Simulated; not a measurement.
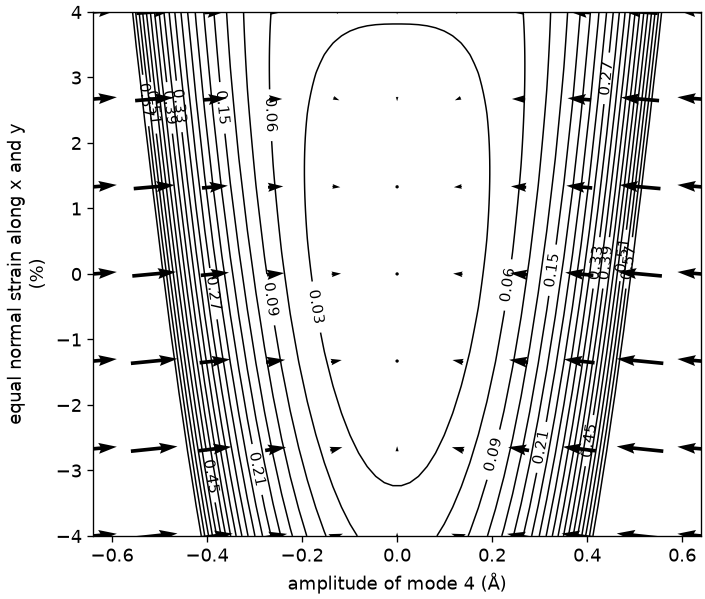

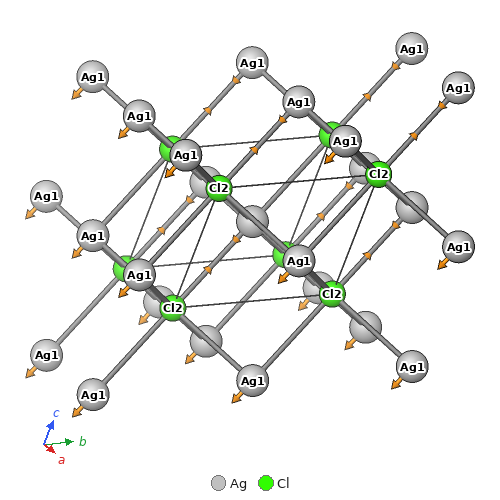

Energy landscape of AgCl (Fm-3m, No. 225; 2 atoms in the cell). The energy is mapped over a normal mode and a strain (zone-centre modes of the 2-atom cell of this scan) (x, y and z along the cube axes). First axis: amplitude of mode 4 (92 cm⁻¹), largest displacement in the unstrained cell. Second axis: equal normal strain along x and y. Nothing is relaxed (the pattern is fixed in fractional coordinates). Grid: 11 × 7 points; 42 points were computed and 35 follow by symmetry. Points are written as (first, second). All energies are given in eV per cell relative to the lowest grid point. Level of theory: DFT PBE, scalar-relativistic, plane waves, PAW. Settings: cutoff 420 eV, k-mesh 8×8×8, gaussian smearing 0.05 eV, no spin polarisation.

The picture shows contour lines labelled in eV (none above 0.6), arrows along the force (downhill), their lengths compressed. Between grid points the surface is interpolated. The second picture is the structure at the lowest point

Question: Where are the wells?

Answer: The lowest grid point is at (0.000 Å, 0.00 %). No other kind of well shows on this grid. The highest grid point, (−0.639 Å, −4.00 %), lies 2.61 eV above the lowest. The gap on the k-mesh is 0.9 eV at the lowest point and runs from 0.8 to 1.4 eV over the map.

Grid values (eV):

```csv
"second ↓, first →",−0.639,−0.511,−0.383,−0.256,−0.128,0.000,0.128,0.256,0.383,0.511,0.639
4.00,1.13,0.42,0.15,0.06,0.04,0.03,0.04,0.06,0.15,0.42,1.13
2.67,1.29,0.49,0.17,0.05,0.02,0.02,0.02,0.05,0.17,0.49,1.29
1.33,1.49,0.58,0.20,0.06,0.01,0.00,0.01,0.06,0.20,0.58,1.49
0.00,1.71,0.69,0.25,0.07,0.01,0.00,0.01,0.07,0.25,0.69,1.71
−1.33,1.97,0.82,0.31,0.10,0.02,0.00,0.02,0.10,0.31,0.82,1.97
−2.67,2.27,0.98,0.39,0.14,0.04,0.02,0.04,0.14,0.39,0.98,2.27
−4.00,2.61,1.17,0.49,0.19,0.08,0.05,0.08,0.19,0.49,1.17,2.61
```

Time for the 42 points that were run: 3.7 min on 1 thread of Arm Neoverse V1, with other jobs on the host.
